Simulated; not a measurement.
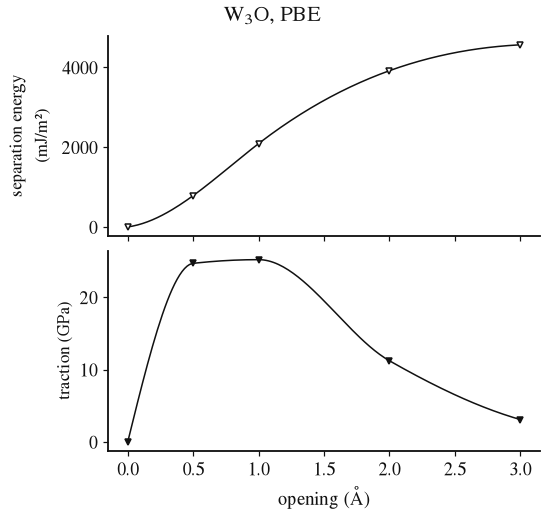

Plotted: separation energy and traction against opening for W₃O, space group Pm-3n (No. 223).

Structure:
```
CELL_PARAMETERS angstrom
0.00000 -4.88450 0.00000
0.00000 0.00000 -4.88450
9.76901 0.00000 0.00000
ATOMIC_POSITIONS crystal
W 0.25000 0.00000 0.18750
W 0.25000 0.00000 0.68750
W 0.50000 0.25000 0.43750
W 0.50000 0.25000 0.93750
W 0.00000 0.50000 0.06250
W 0.00000 0.50000 0.56250
W 0.75000 0.00000 0.18750
W 0.75000 0.00000 0.68750
W 0.50000 0.75000 0.43750
W 0.50000 0.75000 0.93750
W 0.00000 0.50000 0.31250
W 0.00000 0.50000 0.81250
O 0.50000 0.50000 0.18750
O 0.50000 0.50000 0.68750
O 0.00000 0.00000 0.93750
O 0.00000 0.00000 0.43750
```

Method: rigid opening of a crystal across a plane by lengthening cell vector c along the normal, one cut a cell, unrelaxed, by plane-wave density functional theory with PAW datasets, free energies less that of the undisturbed cell; scalar-relativistic. Level: PBE, no spin polarisation.

- wave cutoff: 420 eV
- k mesh: 8×8×4
- occupations: Gaussian
- smearing width: 0.15 eV
- k shift: (0, 0, 0) (mesh steps)
- start: relaxed
- height of the cut: 0 (fraction of cell vector c)

### How does the separation energy vary with opening?

It rises from 0.0 mJ/m² at opening 0.0 Å to 4564.8 mJ/m² at 3.0 Å.

### Read off the course of the traction.

It goes from 0.01 GPa at opening 0.0 Å to 3.08 GPa at 3.0 Å, not monotonically, with a high of 25.20 GPa at 1.0 Å.

Note: no spin polarisation, a magnetic state may lie lower.

Timing: 5 of the runs behind this (PBE single point; inputs of 16 atoms) took 54 s to 4.1 min of wall time each (median 2 min), on 2 threads of Arm Neoverse V2. Launch command: `dft run input.yaml --threads 2 --pin off --max-ram 5120MiB --backend cpu --events-out ev --progress --plain --runs-dir out`. The hosts were shared with other jobs. The program was a development build.
